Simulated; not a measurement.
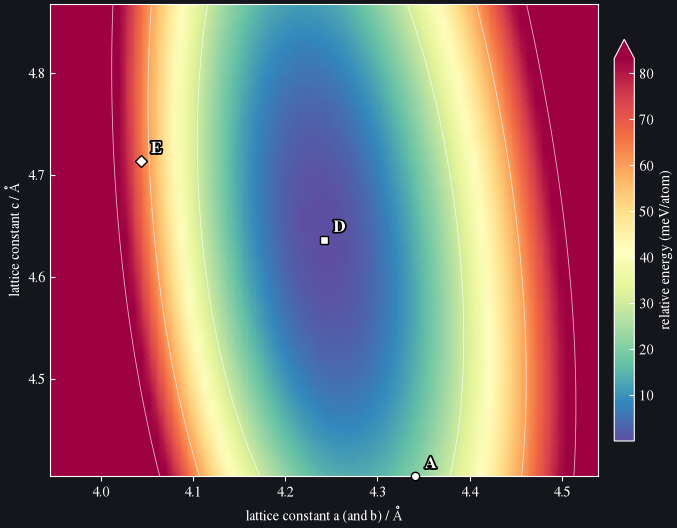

SrAlSi (P-6m2, No. 187; 3 atoms in the cell). 
- The energy is mapped over the lattice constants a and c of the conventional cell.
- First axis: lattice constant a (and b). Second axis: lattice constant c.
- Nothing is relaxed (symmetry fixes all fractional coordinates).
- The grid has 7 × 7 points.
- All energies are given in meV/atom relative to the lowest grid point.
- Level of theory: DFT PBEsol, scalar-relativistic, plane waves, PAW. Settings: cutoff 420 eV, k-mesh 12×12×8 in the order of the run's cell vectors, gaussian smearing 0.15 eV, no spin polarisation.

Drawn: a smooth colour map with a few white contour lines, one colour for all values above the top of the scale, lettered points. Between grid points the surface is interpolated.

Q: Is E the lowest point of the computed grid?

A: No. E lies 66 meV/atom above the lowest grid point, which is at lattice constant a (and b) = 4.242 Å, lattice constant c = 4.636 Å.

Q: Rank the lettered points by energy, lowest first.

A: D (0 meV/atom), A (21 meV/atom), E (66 meV/atom).

Q: What kind of point is each of D, E: minimum, saddle, maximum or slope?

A: D: minimum; E: on a slope. (In these two coordinates alone; a stationary point may lie a little off the grid point.)

The run behind this (3 atoms in its input) took 15 min on one thread of Arm Neoverse N1. The command was `dft run input.yaml --threads 1 --pin off --max-ram 2048MiB --backend cpu --events-out ev --progress --plain --runs-dir out`. The host was shared, and the program was a development build.
